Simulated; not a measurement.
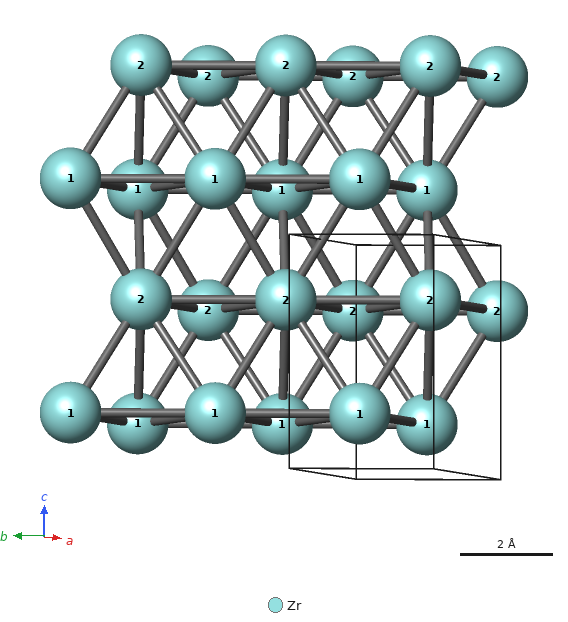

Fig. 1: The input geometry (ball-and-stick view of the cell of the calculation, repeated 2 × 3 × 2, seen at an oblique angle; atoms are numbered from 1 in the order of the input).

Zr: field-gradient calculation

- system: Zr (P6₃/mmc, 2 atoms in the cell)
- method: DFT, PBEsol, PAW with the program's default frozen-core files, scalar-relativistic, no spin polarisation

The structure derives from an entry of the Crystallography Open Database. It belongs to a series of runs on one base structure; here: equal xx and yy strain of -2 %, PAW files. Figures and captions count atoms from 1; the log counts them from 0 in places.

**The input**
```yaml
crystal:
  lattice:
    - [3.167358258, 0.0, 0.0]
    - [-1.583679129, 2.7430127143, 0.0]
    - [0.0, 0.0, 5.147]
  atoms:
    - { symbol: Zr, position: [0.3333333333, 0.6666666667, 0.25] }
    - { symbol: Zr, position: [0.6666666667, 0.3333333333, 0.75] }
kpoints:
  mp_grid: { grid: [13, 13, 7] }
scf:
  occupations: { method: fermi_dirac, width: 0.08 }
hamiltonian:
  xc: pbesol
  pseudopotentials: { kind: paw }
output:
  forces: true
  stress: true
  eigenvalues: true
  efg: { contact_densities: true }
  write_density: true
  write_potential: true
  elf: true
  volumetric_format: npy
```

Hardware: 1 thread of Intel Xeon (Sapphire Rapids), 64 GiB of memory available, shared host.

Launch command:
```bash
dft run input.yaml --threads 1 --pin off --max-ram 3072MiB --backend cpu --events-out ev --progress --plain --runs-dir out
```

**Log**
```
Zr: output.efg is read without spin–orbit coupling, which moves field gradients at and beside such atoms by some per cent and up to a factor of two; PAW files take it under magnetization.noncollinear and magnetization.spin_orbit
Engine: dft, x86_64-unknown-linux-gnu
Pseudopotentials: kind: paw
Pseudopotential: Zr, paw, valence charge 12, recommended cutoff 420 eV (normal), Zr.paw
Functional definition: PBEsol
  exchange = pbesol_x
  correlation = pbesol_c
Crystal: 2 atoms, lattice volume = 44.718 Å³
Basis set: ecut = 420 eV, 881 PW (Γ), exchange–correlation on 48×48×72 points (8 copies of the dense FFT grid, shifted against one another)
Bands: 16, of which v1, the nominal top of the filled ones, is band 12 counted from 1 (11 counted from 0)
Symmetry: 24 space group operations
Space group: P63/mmc (ITA 194), of the structure as read, at distance tolerance 3.5e-5 Å
k-points: 84 of 1183
Non-local potential: Zr, projectors of the file, l = 0: 3, l = 1: 2, l = 2: 2, l = 3: 2
PAW form: soft (Blöchl's): semilocal exchange-correlation on the pseudo side does not see the compensation charge
PAW frozen core: Zr, regenerated for the run's functional, and the local potential with it (the file was generated under x = pbe(κ = 0.804, μ = 0.2195149727645171), c = pbe(β = 0.06672455060314922))
PAW one-centre angular grid: Zr, 590 points (default); XC on 64 Gauss nodes
Initial density: superposition of atomic densities (neutral atoms: chi_scale 0, normalization atom), corrected by the library's trained network
Initial wavefunctions: pseudopotential atomic-orbital guess
Functional: x = pbesol(κ = 0.804, μ = 0.12345679012345678), c = pbesol(β = 0.046)
SCF iter   1: F=—  HF=-8257.292590 eV  |F-HF|=—  |Δ(HF+E_count)|=         —  Δρ=3.29e-3  dr2=1.80e-3  ethr=1.77e-3  ⟨swp⟩=4.8  Hψ=5729  notcnv=0
preconditioner: auto → Kerker (q_TF=auto, 2.459 Å⁻¹)  [metal: Δε(μ)=0.018 eV  Ē_g=3.258 eV  σ=0.080 eV  W_gap=0.06  n_scr=10 (ndim 8)  ℏωp=15.7 eV  f_vac=0.000  D(μ)=2.08/eV (n_scr^D=22)]
SCF iter   2: F=—  HF=-8257.291538 eV  |F-HF|=—  |Δ(HF+E_count)|=   1.05e-3  Δρ=1.91e-3  dr2=5.72e-4  ethr=7.51e-6  ⟨swp⟩=2.7  Hψ=2918  notcnv=0
SCF iter   3: F=—  HF=-8257.291668 eV  |F-HF|=—  |Δ(HF+E_count)|=   1.31e-4  Δρ=1.97e-4  dr2=1.43e-5  ethr=2.38e-6  ⟨swp⟩=2.3  Hψ=1669  notcnv=0
SCF iter   4: F=—  HF=-8257.291663 eV  |F-HF|=—  |Δ(HF+E_count)|=   5.76e-6  Δρ=8.07e-5  dr2=1.84e-6  ethr=5.96e-8  ⟨swp⟩=2.8  Hψ=2312  notcnv=0
iter 5 did not close the SCF: its close was put off for the readings that it lacked (scf_convergence_deferred on its scf_iter line)
SCF iter   5: F=-8257.291662 eV  HF=-8257.291662 eV  |F-HF|=1.30e-8  |Δ(HF+E_count)|=   3.79e-7  Δρ=1.07e-5  dr2=3.88e-8  ethr=7.68e-9  ⟨swp⟩=2.1  Hψ=2204  notcnv=0
SCF iter   6: F=-8257.291662 eV  HF=-8257.291662 eV  |F-HF|=1.68e-9  |Δ(HF+E_count)|=   8.54e-9  Δρ=3.42e-6  dr2=2.98e-9  ethr=1.62e-10  ⟨swp⟩=5.0  Hψ=7410  notcnv=0
SCF 1 converged in 6 iterations: F = -8257.291662 eV  dr2 = 2.98e-9
  greatest PAW one-centre occupation: 0.997 electrons in one spin orbital (limit 2), on the Zr atom at site 1 (counted from 0), in its partial waves of l = 0
```

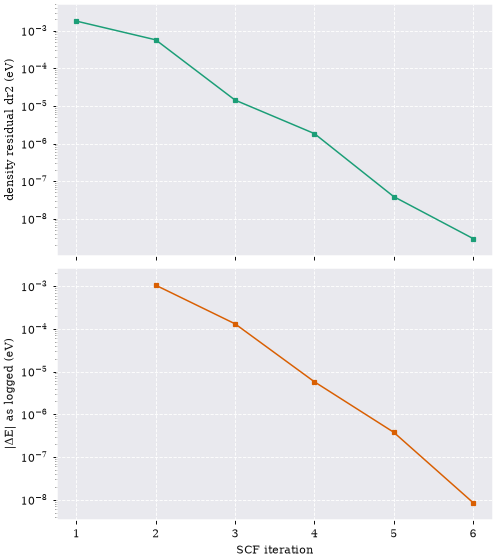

Fig. 2: Convergence of the self-consistent field: density residual dr2 and size of the energy change against the SCF iteration. The residual falls at every step.

```
SCF converged after 6 iterations
Free energy (F): -8257.291662 eV
Harris-Foulkes:  -8257.291662 eV  (|F-HF|=1.68e-9)
Internal energy: -8257.246689 eV  (E = F + TS)
E sigma→0 (E₀):  -8257.269176 eV
Entropy (-TS):   -0.044973 eV (-22.486 meV/atom)
Fermi energy:    14.517725 eV
--- Per-component energies (eV) ---
  E_band       = -178.491015
  E_kinetic    = 667.166579
  E_local      = -1218.436808  (includes V_loc(G=0)·N_el)
  E_nonlocal   = 164.827921
  E_hartree    = 376.345044
  E_xc         = -321.053743
  E_vxc        = -380.878120  (∫ρ·V_xc dr)
  E_paw        = -5800.649312  (= ΣΔE_a)
  E_vpaw       = -163.859367  (= ΣTr[D̂ρ^β])
  E_aug_tail   = 0.000048  (compensation charges beyond the density's cutoff)
  E_ewald      = -2125.777861
  E_core_change = 0.331441  (= ΣΔE_core)
  E_smearing   = -0.044973  (= −TS)
  E_closure    = 0.000000  (closes the sum)
  Σ components = -8257.291662   (vs F -8257.291662, Δ=0.00e0)
--- Forces (eV/Å), atoms counted from 1 ---
  atom   1  Zr     0.00000000     0.00000000     0.00000000
  atom   2  Zr     0.00000000    -0.00000000     0.00000000
  max |Σ_I F_I| component: 6.94e-18 eV/Å
--- Stress (GPa, compression-positive) ---
        0.673925       0.000000       0.000000
        0.000000       0.673925       0.000000
        0.000000       0.000000      -0.094145
  P = ⅓ Tr σ = 0.4179 GPa (4.179 kbar)
--- PAW observables at the nuclei: V_zz in 10²¹ V/m², potentials from the cell's mean, atoms counted from 1 ---
  atom   1  Zr V_zz =    +3.365763   η = 0.0000   by run symmetry: allowed
            electrostatic potential = -5929.112599 V   contact ρ = 489731.756716 e/Å³
  atom   2  Zr V_zz =    +3.365763   η = 0.0000   by run symmetry: allowed
            electrostatic potential = -5929.112599 V   contact ρ = 489731.756716 e/Å³
--- Band table (eV; the first three rows and the last of 84) ---
  k-point 0: bands = ["-34.1012", "-33.9297", "-12.7111", "-11.7175", "-11.7175", "-11.5980", "-11.5720", "-11.5720", "8.8036", "11.3825", "15.3897", "15.4367", "15.4367", "15.7216", "16.1232", "16.1232"]
  k-point 1: bands = ["-34.0929", "-33.9384", "-12.6597", "-11.7103", "-11.7103", "-11.6574", "-11.5793", "-11.5793", "8.9774", "11.3720", "15.2616", "15.3645", "15.3645", "15.4089", "16.0046", "16.0046"]
  k-point 2: bands = ["-34.0694", "-33.9625", "-12.5137", "-11.8210", "-11.6903", "-11.6903", "-11.5996", "-11.5996", "9.4656", "11.2552", "14.8077", "14.9398", "15.2780", "15.2780", "15.7375", "15.7375"]
  k-point 83: bands = ["-33.8955", "-33.8919", "-12.4680", "-12.4617", "-12.2373", "-12.1673", "-11.7989", "-11.7810", "12.7577", "12.8445", "13.4371", "13.4431", "14.4961", "14.6099", "16.3864", "16.8639"]
```

**File rho_z.tsv**
```
# z_ang	rho[e/angstrom^3]
# format = dft-planar-average/11
# lattice	3.167358258	0.000000000	0.000000000
# lattice	-1.583679129	2.743012714	0.000000000
# lattice	0.000000000	0.000000000	5.147000000
# sites	2
# site	40	0.000000000	1.828675143	1.286750000
# site	40	1.583679129	0.914337571	3.860250000
0.000000	1.785344e-1
0.142972	1.858301e-1
0.285944	2.127069e-1
0.428917	2.748750e-1
0.571889	3.903311e-1
0.714861	5.587592e-1
0.857833	7.452818e-1
1.000806	8.952572e-1
1.143778	9.775656e-1
1.286750	1.000862e0
1.429722	9.775656e-1
1.572694	8.952572e-1
1.715667	7.452818e-1
1.858639	5.587592e-1
2.001611	3.903311e-1
2.144583	2.748750e-1
2.287556	2.127069e-1
2.430528	1.858301e-1
2.573500	1.785344e-1
2.716472	1.858301e-1
2.859444	2.127069e-1
3.002417	2.748750e-1
3.145389	3.903311e-1
3.288361	5.587592e-1
3.431333	7.452818e-1
3.574306	8.952572e-1
3.717278	9.775656e-1
3.860250	1.000862e0
4.003222	9.775656e-1
4.146194	8.952572e-1
4.289167	7.452818e-1
4.432139	5.587592e-1
4.575111	3.903311e-1
4.718083	2.748750e-1
4.861056	2.127069e-1
5.004028	1.858301e-1
```

**File v_z.tsv**
```
# z_ang	v_es[eV]	v_tot[eV]
# format = dft-planar-average/11
# xc	pbesol
# density_cutoff_ev	1680
# datasets	Zr=:simpson_from_first_knot:soft:shift=-755746
# lattice	3.167358258	0.000000000	0.000000000
# lattice	-1.583679129	2.743012714	0.000000000
# lattice	0.000000000	0.000000000	5.147000000
# sites	2
# site	40	0.000000000	1.828675143	1.286750000
# site	40	1.583679129	0.914337571	3.860250000
0.000000	1.420804e1	4.856286e0
0.142972	1.387488e1	4.480291e0
0.285944	1.284589e1	3.223309e0
0.428917	1.101915e1	8.896400e-1
0.571889	8.260287e0	-2.604256e0
0.714861	4.827378e0	-6.884354e0
0.857833	1.350899e0	-1.117599e1
1.000806	-1.562226e0	-1.473839e1
1.143778	-3.480473e0	-1.705584e1
1.286750	-4.151247e0	-1.785778e1
1.429722	-3.480473e0	-1.705584e1
1.572694	-1.562226e0	-1.473839e1
1.715667	1.350899e0	-1.117599e1
1.858639	4.827378e0	-6.884354e0
2.001611	8.260287e0	-2.604256e0
2.144583	1.101915e1	8.896400e-1
2.287556	1.284589e1	3.223309e0
2.430528	1.387488e1	4.480291e0
2.573500	1.420804e1	4.856286e0
2.716472	1.387488e1	4.480291e0
2.859444	1.284589e1	3.223309e0
3.002417	1.101915e1	8.896400e-1
3.145389	8.260287e0	-2.604256e0
3.288361	4.827378e0	-6.884354e0
3.431333	1.350899e0	-1.117599e1
3.574306	-1.562226e0	-1.473839e1
3.717278	-3.480473e0	-1.705584e1
3.860250	-4.151247e0	-1.785778e1
4.003222	-3.480473e0	-1.705584e1
4.146194	-1.562226e0	-1.473839e1
4.289167	1.350899e0	-1.117599e1
4.432139	4.827378e0	-6.884354e0
4.575111	8.260287e0	-2.604256e0
4.718083	1.101915e1	8.896400e-1
4.861056	1.284589e1	3.223309e0
5.004028	1.387488e1	4.480291e0
```

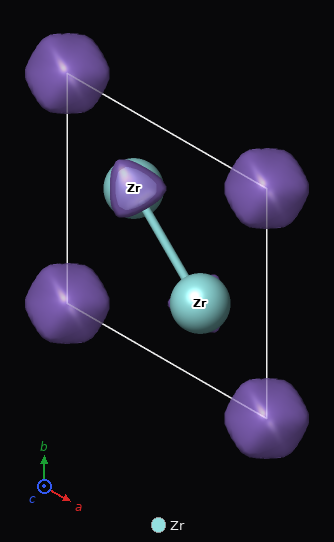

Fig. 3: Isosurface of the ELF at 0.55 (purple), seen along the c axis. Core shells and regions of very low density are left out. Sticks mark near contacts. The outline is the cell set on symmetry axes. Values along some short contacts: Zr–Zr (3.16 Å): the ELF is about 0.20 at the midpoint (no shared electron pair). The fields are those of the smooth PAW valence density.

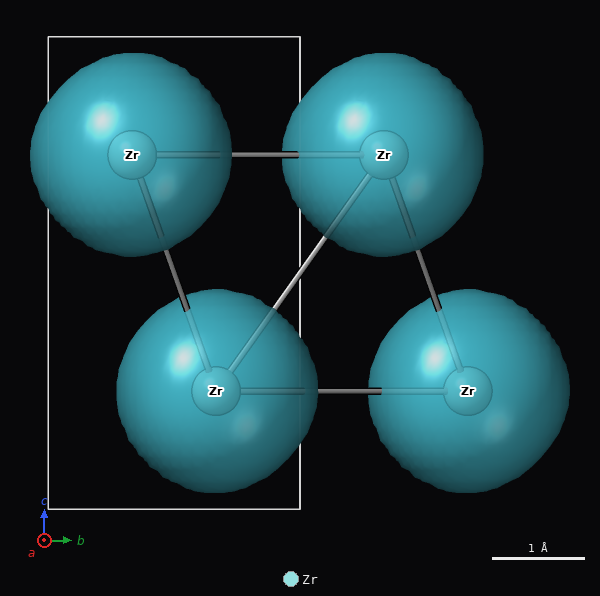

Fig. 4: Isosurface of the valence charge density (pseudo) at 0.4 e/Å³ (cyan), seen along the a axis. Sticks mark near contacts. The outline is the cell set on symmetry axes. At this value the density breaks into separate islands; it holds about 70 % of the electrons treated as valence (semicore included). It is pinched off along the Zr–Zr (3.16 Å) contacts. On the grid the lowest density along these lines, outside the cores, is 0.18 e/Å³ (Zr–Zr, 3.16 Å).

**Results in brief**

- outcome: converged
- space group (tolerance 0.01 Å): P6₃/mmc (194)
- electrons treated: 24
- free energy: −8257.2917 eV
- Fermi energy: 14.518 eV
- pressure: 0.42 GPa
- field gradient V_zz (10²¹ V/m²): Zr 3.37, Zr 3.37
- largest force (length of the vector): under 0.001 eV/Å
- wall time: 4.3 s
- peak memory: 0.44 GiB

**Remarks**

Warnings of the run: the field gradients leave out spin–orbit coupling.
